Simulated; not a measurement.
# Molecular dynamics, with input and output: La2O3 (part 2 of 2)

The same run, continued: La2O3 (P321, 5 atoms in the cell); DFT with PBE, PAW plane waves, no spin polarisation; cutoff 420 eV, 4×4×3 k-mesh, Gaussian smearing of 0.1 eV. The structure derives from an entry of the Crystallography Open Database.

**What the program printed, continued**
```
md step    54: t =   162.00 fs  T =  2060.7 K  F+E_penalty+E_count = -14208.08821717 eV  E_kin = 1.331804 eV  (8 SCF iters)
SCF 56 converged in 8 iterations: F = -14208.077211 eV  dr2 = 1.07e-9
md step    55: t =   165.00 fs  T =  1771.0 K  F+E_penalty+E_count = -14208.07721097 eV  E_kin = 1.144608 eV  (8 SCF iters)
SCF 57 converged in 8 iterations: F = -14208.295224 eV  dr2 = 1.44e-9
md step    56: t =   168.00 fs  T =  1967.4 K  F+E_penalty+E_count = -14208.29522366 eV  E_kin = 1.271545 eV  (8 SCF iters)
SCF 58 converged in 8 iterations: F = -14208.761936 eV  dr2 = 5.46e-10
md step    57: t =   171.00 fs  T =  2558.7 K  F+E_penalty+E_count = -14208.76193570 eV  E_kin = 1.653665 eV  (8 SCF iters)
SCF 59 converged in 10 iterations: F = -14209.400164 eV  dr2 = 5.54e-10
md step    58: t =   174.00 fs  T =  3495.4 K  F+E_penalty+E_count = -14209.40016387 eV  E_kin = 2.259076 eV  (10 SCF iters)
SCF 60 converged in 9 iterations: F = -14210.063767 eV  dr2 = 4.85e-10
md step    59: t =   177.00 fs  T =  4524.7 K  F+E_penalty+E_count = -14210.06376736 eV  E_kin = 2.924345 eV  (9 SCF iters)
iter 1 solved again at ethr=8.98e-5 eV; its pass at ethr=3.10e-3 eV (dr2=3.59e-2 eV) is discarded
SCF iter   1: F=—  HF=-14210.585508 eV  |F-HF|=—  |Δ(HF+E_count)|=         —  Δρ=8.65e-3  dr2=3.58e-2  ethr=8.98e-5  ⟨swp⟩=1.2  Hψ=5200  notcnv=0
preconditioner: auto → Resta (q_TF=auto, 2.433 Å⁻¹)  ε∞=5.0  [insulator: Δε(μ)=3.538 eV  Ē_g=12.518 eV  σ=0.100 eV  W_gap=1.00  n_scr=22 (ndim 8)  ℏωp=25.0 eV  f_vac=0.028  D(μ)=0.00/eV (n_scr^D=0)  ε∞_Penn≈5.0]
SCF iter   2: F=—  HF=-14210.581798 eV  |F-HF|=—  |Δ(HF+E_count)|=   3.71e-3  Δρ=4.75e-3  dr2=1.14e-2  ethr=8.94e-5  ⟨swp⟩=2.5  Hψ=1039  notcnv=0
SCF iter   3: F=—  HF=-14210.582000 eV  |F-HF|=—  |Δ(HF+E_count)|=   2.01e-4  Δρ=2.98e-3  dr2=6.30e-3  ethr=2.84e-5  ⟨swp⟩=2.0  Hψ=1097  notcnv=0
SCF iter   4: F=—  HF=-14210.580816 eV  |F-HF|=—  |Δ(HF+E_count)|=   1.18e-3  Δρ=4.42e-4  dr2=1.39e-4  ethr=1.58e-5  ⟨swp⟩=2.0  Hψ=899  notcnv=0
SCF iter   5: F=—  HF=-14210.580847 eV  |F-HF|=—  |Δ(HF+E_count)|=   3.10e-5  Δρ=2.02e-4  dr2=2.89e-5  ethr=3.48e-7  ⟨swp⟩=2.0  Hψ=1137  notcnv=0
SCF iter   6: F=—  HF=-14210.580867 eV  |F-HF|=—  |Δ(HF+E_count)|=   1.99e-5  Δρ=8.68e-5  dr2=5.18e-6  ethr=7.21e-8  ⟨swp⟩=2.0  Hψ=1077  notcnv=0
SCF iter   7: F=—  HF=-14210.580870 eV  |F-HF|=—  |Δ(HF+E_count)|=   2.46e-6  Δρ=2.43e-5  dr2=4.42e-7  ethr=1.29e-8  ⟨swp⟩=2.0  Hψ=882  notcnv=0
SCF iter   8: F=—  HF=-14210.580870 eV  |F-HF|=—  |Δ(HF+E_count)|=   4.83e-8  Δρ=5.19e-6  dr2=2.25e-8  ethr=1.10e-9  ⟨swp⟩=2.3  Hψ=1093  notcnv=0
SCF iter   9: F=—  HF=-14210.580870 eV  |F-HF|=—  |Δ(HF+E_count)|=   1.83e-8  Δρ=4.75e-6  dr2=1.56e-8  ethr=1.25e-11  ⟨swp⟩=5.0  Hψ=2700  notcnv=0
SCF iter  10: F=-14210.580870 eV  HF=-14210.580870 eV  |F-HF|=2.82e-10  |Δ(HF+E_count)|=   1.96e-9  Δρ=5.25e-7  dr2=2.38e-10  ethr=1.25e-11  ⟨swp⟩=2.9  Hψ=2485  notcnv=0
SCF 61 converged in 10 iterations: F = -14210.580870 eV  dr2 = 2.38e-10
md step    60: t =   180.00 fs  T =  4947.5 K  F+E_penalty+E_count = -14210.58086960 eV  E_kin = 3.197600 eV  (10 SCF iters)
```

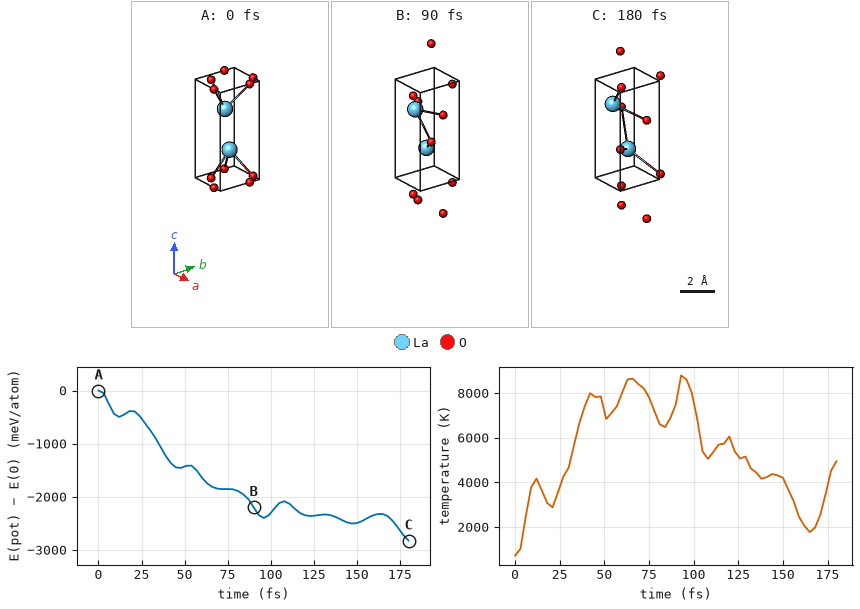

Fig. 1: Frames of the molecular dynamics (ball-and-stick, simulation cell, seen slightly off an axis) above the curves, on which the letters mark them. The trajectory kept here has 61 frames over 180 fs. The temperature starts at 720 K, ranges from 720 to 8789 K and averages 4828 K over the second half. The potential energy ends 2822.9 meV/atom below its first value. With the common drift removed, the root-mean-square displacement is 1.48 Å.

```
SCF converged after 10 iterations
Free energy (F): -14210.580870 eV
Harris-Foulkes:  -14210.580870 eV  (|F-HF|=2.82e-10)
Internal energy: -14210.580870 eV  (E = F + TS)
E sigma→0 (E₀):  -14210.580870 eV
Fermi energy:    12.083424 eV
--- Per-component energies (eV) ---
  E_band       = 10.395160
  E_kinetic    = 922.233832
  E_local      = -1573.387808  (includes V_loc(G=0)·N_el)
  E_nonlocal   = 338.105625
  E_hartree    = 572.642648
  E_xc         = -505.808515
  E_vxc        = -585.172524  (∫ρ·V_xc dr)
  E_paw        = -11309.263348  (= ΣΔE_a)
  E_vpaw       = -236.676573  (= ΣTr[D̂ρ^β])
  E_aug_tail   = 0.007323  (compensation charges beyond the density's cutoff)
  E_ewald      = -2655.110625
  E_smearing   = -0.000000  (= −TS)
  E_closure    = -0.000000  (closes the sum)
  Σ components = -14210.580870   (vs F -14210.580870, Δ=0.00e0)
--- Forces (eV/Å), atoms counted from 1 ---
  atom   1  La    -0.39386422    -1.67935429     0.85439370
  atom   2  La     1.37193040     1.23724009    -0.58192260
  atom   3  O      0.08762621     1.54705045     1.55302359
  atom   4  O      0.05175168    -1.73385779    -0.80996924
  atom   5  O     -1.11744360     0.62892735    -1.01552424
  max |Σ_I F_I| component: 5.80e-6 eV/Å
--- MD trajectory: 60 steps, t = 0.0 → 180.0 fs ---
  final state: T = 4947.5 K   F+E_penalty+E_count = -14210.58086960 eV   E_kin = 3.197600 eV
```

**Trajectory as extended XYZ (Å, eV, eV/Å), 15 of the 61 frames kept, from step=0 to step=60**
```
5
Lattice="3.8912 0.0000 0.0000 -1.9456 3.3698 0.0000 0.0000 0.0000 6.0595" Properties=species:S:1:pos:R:3:forces:R:3 step=0 time_fs=0.0 energy=-14196.46654 temperature=720.0
La   -0.0002    2.2467    1.5149    0.0011  -0.0007   2.1727
La    1.9458    1.1232    4.5446   -0.0012   0.0006  -2.1727
O     0.4864    0.8425    0.0000    4.1568   7.1998   0.0000
O     2.9184    0.0000    0.0000   -8.3125  -0.0005   0.0013
O    -1.4592    2.5274    0.0000    4.1558  -7.1991  -0.0013
5
Lattice="3.8912 0.0000 0.0000 -1.9456 3.3698 0.0000 0.0000 0.0000 6.0595" Properties=species:S:1:pos:R:3:forces:R:3 step=4 time_fs=12.0 energy=-14198.95581 temperature=4167.6
La   -0.0055    2.2658    1.5232    0.2923   0.3372   2.0357
La    1.9285    1.0991    4.5344   -0.5140   0.9678  -1.1285
O     0.6357    1.0028    0.1113    0.3870   0.8464   1.7223
O     2.6695   -0.0039   -0.0975    2.0295  -0.4729  -0.5951
O    -1.1872    2.4293   -0.0591   -2.1949  -1.6786  -2.0344
5
Lattice="3.8912 0.0000 0.0000 -1.9456 3.3698 0.0000 0.0000 0.0000 6.0595" Properties=species:S:1:pos:R:3:forces:R:3 step=9 time_fs=27.0 energy=-14199.54179 temperature=4254.2
La   -0.0103    2.2982    1.5416   -3.0875   3.1272   2.9375
La    1.8892    1.0590    4.4845   -2.9182   0.5529  -1.9310
O     0.8783    1.2063    0.4583    2.1371  -5.0121   0.8704
O     2.5595   -0.0943   -0.2531    4.2128  -1.0433   0.0814
O    -1.0991    2.1270   -0.2992   -0.3441   2.3753  -1.9583
5
Lattice="3.8912 0.0000 0.0000 -1.9456 3.3698 0.0000 0.0000 0.0000 6.0595" Properties=species:S:1:pos:R:3:forces:R:3 step=13 time_fs=39.0 energy=-14202.60934 temperature=7405.6
La   -0.0301    2.3534    1.5810   -1.8504   1.1528  -2.3591
La    1.8200    1.0245    4.4148   -4.0737  -2.2621  -0.2975
O     1.1559    0.9812    0.8230    0.9768  -1.1819   1.7154
O     2.8449   -0.2167   -0.4027    0.6201  -0.5311  -0.0700
O    -1.1219    2.1373   -0.5990    4.3272   2.8222   1.0113
5
Lattice="3.8912 0.0000 0.0000 -1.9456 3.3698 0.0000 0.0000 0.0000 6.0595" Properties=species:S:1:pos:R:3:forces:R:3 step=17 time_fs=51.0 energy=-14203.54668 temperature=6839.9
La   -0.0778    2.3919    1.5948    0.4255  -8.1958  -0.8605
La    1.7233    0.9684    4.3503   -0.9761   0.1117   2.5697
O     1.5367    0.7061    1.2030   -0.6505   8.6690  -0.3531
O     3.1586   -0.3673   -0.4982   -0.2336   0.4612  -0.3789
O    -0.7925    2.3305   -0.7994    1.4347  -1.0461  -0.9772
5
Lattice="3.8912 0.0000 0.0000 -1.9456 3.3698 0.0000 0.0000 0.0000 6.0595" Properties=species:S:1:pos:R:3:forces:R:3 step=21 time_fs=63.0 energy=-14205.19111 temperature=8613.8
La   -0.0989    2.3695    1.5992    0.2901  -3.4339  -2.8078
La    1.6357    0.9100    4.3325    0.2453   3.1113   0.7773
O     1.8859    0.9770    1.5421   -0.3941   3.1292   0.9612
O     3.4610   -0.5307   -0.5669    0.9723   1.7642   0.9135
O    -0.3408    2.4217   -1.0318   -1.1137  -4.5708   0.1559
5
Lattice="3.8912 0.0000 0.0000 -1.9456 3.3698 0.0000 0.0000 0.0000 6.0595" Properties=species:S:1:pos:R:3:forces:R:3 step=26 time_fs=78.0 energy=-14205.75515 temperature=7201.4
La   -0.1099    2.2943    1.5710    6.0929   3.6028  -5.2727
La    1.5654    0.8809    4.3353    3.2355  -1.0201   1.8553
O     2.1627    1.5953    1.9639   -6.3949  -4.1123   2.4324
O     3.9508   -0.5207   -0.4617   -0.3475   1.5750   2.7762
O     0.0274    2.0403   -1.3386   -2.5859  -0.0455  -1.7911
5
Lattice="3.8912 0.0000 0.0000 -1.9456 3.3698 0.0000 0.0000 0.0000 6.0595" Properties=species:S:1:pos:R:3:forces:R:3 step=30 time_fs=90.0 energy=-14207.43019 temperature=7493.8
La   -0.0757    2.2657    1.4984    0.3613   0.8004  -2.9226
La    1.5735    0.8394    4.3538    7.7600  -4.1139   2.7684
O     1.9407    1.7303    2.3422   -0.3766  -0.8677  -1.2738
O     4.2758   -0.4311   -0.1799   -1.2767  -0.0870   2.7941
O    -0.0075    1.6831   -1.6417   -6.4680   4.2682  -1.3661
5
Lattice="3.8912 0.0000 0.0000 -1.9456 3.3698 0.0000 0.0000 0.0000 6.0595" Properties=species:S:1:pos:R:3:forces:R:3 step=34 time_fs=102.0 energy=-14207.58501 temperature=6841.6
La   -0.0436    2.2452    1.4012    1.2700  -1.9921   2.0405
La    1.6391    0.7500    4.3902   -1.8345  -2.4143   3.0716
O     1.6604    1.7010    2.5950    1.0214   0.2212  -3.9580
O     4.4137   -0.3600    0.2627   -4.4223   2.3506  -1.6867
O    -0.4782    1.6567   -1.9801    3.9654   1.8346   0.5326
5
Lattice="3.8912 0.0000 0.0000 -1.9456 3.3698 0.0000 0.0000 0.0000 6.0595" Properties=species:S:1:pos:R:3:forces:R:3 step=39 time_fs=117.0 energy=-14207.99254 temperature=5736.8
La    0.0027    2.2144    1.3036   -1.2867  -0.1769   0.2315
La    1.6653    0.6129    4.4669   -1.2094   0.4249  -0.1157
O     1.4615    1.6532    2.5304    1.5256  -2.0296   0.1821
O     4.0832   -0.0524    0.5668   -1.9872   1.2734  -2.5152
O    -0.6642    1.8992   -2.2709    2.9578   0.5082   2.2174
5
Lattice="3.8912 0.0000 0.0000 -1.9456 3.3698 0.0000 0.0000 0.0000 6.0595" Properties=species:S:1:pos:R:3:forces:R:3 step=43 time_fs=129.0 energy=-14208.15678 temperature=5158.5
La    0.0299    2.1872    1.2484   -2.5619   2.5817   2.5646
La    1.6697    0.5098    4.5494   -0.2457   3.5633  -0.5758
O     1.4410    1.4677    2.5063    2.4359  -1.9746  -0.1080
O     3.6299    0.2423    0.5608    0.4611  -2.1088  -3.4082
O    -0.4485    2.0939   -2.2911   -0.0895  -2.0617   1.5273
5
Lattice="3.8912 0.0000 0.0000 -1.9456 3.3698 0.0000 0.0000 0.0000 6.0595" Properties=species:S:1:pos:R:3:forces:R:3 step=47 time_fs=141.0 energy=-14208.62550 temperature=4237.9
La    0.0405    2.1814    1.2248   -1.1201   0.2705   5.2109
La    1.6689    0.4373    4.6143   -1.0990   5.2213  -1.1758
O     1.5944    1.1668    2.4518    0.6945  -0.6400  -1.8960
O     3.2649    0.3462    0.3204    1.8282  -1.2016  -2.1428
O    -0.2081    2.0629   -2.1697   -0.3036  -3.6503   0.0036
5
Lattice="3.8912 0.0000 0.0000 -1.9456 3.3698 0.0000 0.0000 0.0000 6.0595" Properties=species:S:1:pos:R:3:forces:R:3 step=51 time_fs=153.0 energy=-14208.74627 temperature=3681.5
La    0.0253    2.1897    1.2403   -0.3002  -1.7443   4.2512
La    1.6681    0.4263    4.6513   -2.8387   1.8022  -5.6030
O     1.7799    0.8655    2.2317   -0.4194   0.5418  -1.0859
O     3.0800    0.3569   -0.0015    4.7110  -0.9168   2.8996
O    -0.0327    1.7676   -2.0420   -1.1528   0.3171  -0.4619
5
Lattice="3.8912 0.0000 0.0000 -1.9456 3.3698 0.0000 0.0000 0.0000 6.0595" Properties=species:S:1:pos:R:3:forces:R:3 step=56 time_fs=168.0 energy=-14208.29522 temperature=1967.4
La   -0.0012    2.1845    1.3078    0.2320  -4.9057   0.8528
La    1.6507    0.4511    4.6610    0.8428  -0.3751  -2.1854
O     1.8806    0.6457    1.8924   -1.1141   4.9081   2.4447
O     3.3256    0.3494   -0.0678    2.3042  -2.4273   1.4442
O     0.0500    1.5979   -1.9487   -2.2648   2.8000  -2.5563
5
Lattice="3.8912 0.0000 0.0000 -1.9456 3.3698 0.0000 0.0000 0.0000 6.0595" Properties=species:S:1:pos:R:3:forces:R:3 step=60 time_fs=180.0 energy=-14210.58087 temperature=4947.5
La   -0.0171    2.1317    1.3673   -0.3939  -1.6794   0.8544
La    1.6292    0.4532    4.6425    1.3719   1.2372  -0.5819
O     1.8432    0.8504    1.8387    0.0876   1.5471   1.5530
O     3.7157    0.1272    0.0780    0.0518  -1.7339  -0.8100
O    -0.0426    1.7265   -2.0712   -1.1174   0.6289  -1.0155
```

This output came from the following input.

**Input**
```yaml
crystal:
  lattice:
    - [3.89115233, 4.0e-08, 0.0]
    - [-1.94557613, 3.36983679, 0.0]
    - [0.0, 0.0, 6.05950428]
  atoms:
    - { symbol: La, position: [0.3333, 0.6667, 0.25] }
    - { symbol: La, position: [0.6667, 0.3333, 0.75] }
    - { symbol: O, position: [0.25, 0.25, 0.0] }
    - { symbol: O, position: [0.75, 0.0, 0.0] }
    - { symbol: O, position: [0.0, 0.75, 0.0] }
kpoints:
  mp_grid: { grid: [4, 4, 3] }
magnetization:
  spin_polarized: false
scf:
  occupations: { method: gaussian, width: 0.1 }
hamiltonian:
  pseudopotentials: { kind: paw }
  xc: pbe
basis:
  ecutwfc: 420
md:
  timestep: 3.0
  n_steps: 60
  ensemble: nvt_langevin
  temperature: 900.0
  initial_velocities: maxwell_boltzmann
  seed: 91533
```

Launched with:
```bash
dft run input.yaml --threads 2 --pin off --max-ram 2560MiB --backend cpu --events-out ev --progress --plain --runs-dir out
```

**Summary**

- outcome: finished
- mean temperature over the second half: 4828 K
- trajectory: 60 steps, 180 fs
- ensemble: nvt_langevin
- temperature in the input: 900.0 K
- time step: 3.0 fs
- space group of the start (tolerance 0.01 Å): P321 (150)
- electrons treated: 40
- potential energy (free energy of the electrons) (last step): −14210.5809 eV
- Fermi energy (last step): 12.083 eV
- largest force (length of the vector) (last step): 2.194 eV/Å
- hardware: 2 threads of Arm Neoverse N1, 98 GiB of memory available, shared host
- wall time: 5.3 min (CPU time 10 min)
- peak memory: 0.37 GiB

**Remarks**

So short a trajectory is not equilibrated. The logged temperature at the start can lie below the typed one, since it is counted over all degrees of freedom. The mean temperature stays far from the 900 K of the thermostat over the second half: the run isn't equilibrated.
